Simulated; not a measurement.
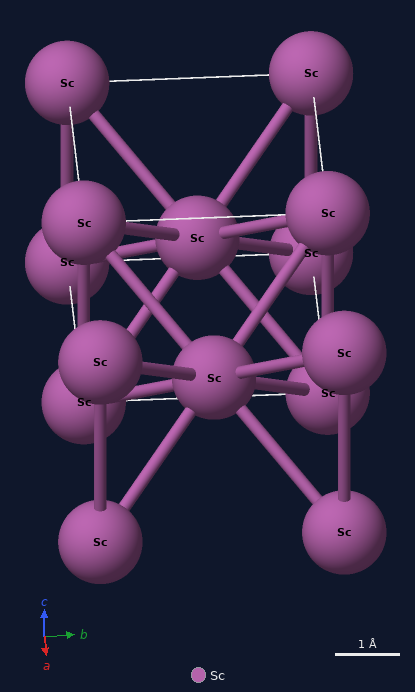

The starting point is a symmetric starting cell of Sc. A ball-and-stick model of the conventional cell (2 times the calculation's cell), repeated 2 × 1 × 1 with one cell outlined, seen from a free direction. Lengths and directions refer to the drawn axes.

These are results of DFT PBE, scalar-relativistic, plane waves, PAW, not measurements. Settings: plane-wave cutoff 420 eV; k-point mesh 16 × 16 × 16; occupations gaussian; smearing width 0.1 eV; no spin polarisation.

Now this is done to it. The cell is strained by −4.7 % along c and +1.3 % across it (volume −2.2 %), the atoms keeping their fractional coordinates. No relaxation follows. The starting cell wasn't computed here and needn't be at equilibrium, so the pressure needn't be due to the change alone.

What is the effect?

Answer. Near-neighbour distances before and after: Sc–Sc 3.435 → 3.274 Å, Sc–Sc 3.210 → 3.197 Å. The space group stays I4/mmm (No. 139). The pressure is 0.4 GPa (not all of it need come from the change, since the unchanged cell can be under pressure at this level too). The principal stresses (compression positive) are 2.6 GPa along c and −0.7 GPa across it. All forces vanish by symmetry.

Drawn alike, the variant:

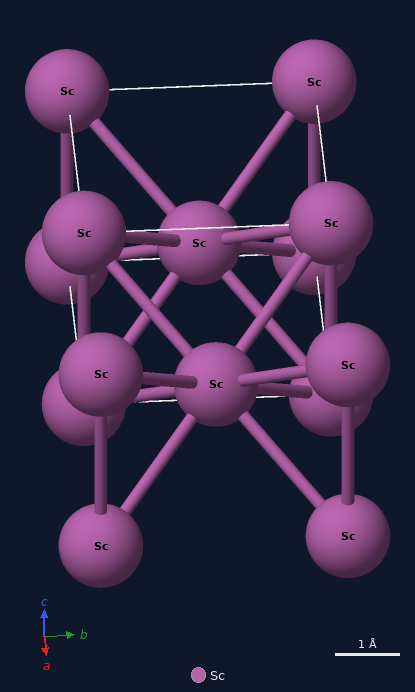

Run time: the PBE single point behind this needed 4.8 s of wall time on one thread (processor not recorded). The command was `dft run input.yaml --threads 1 --pin off --max-ram 1331MiB --backend cpu --events-out ev --progress --plain --runs-dir out`. The program was a development build.
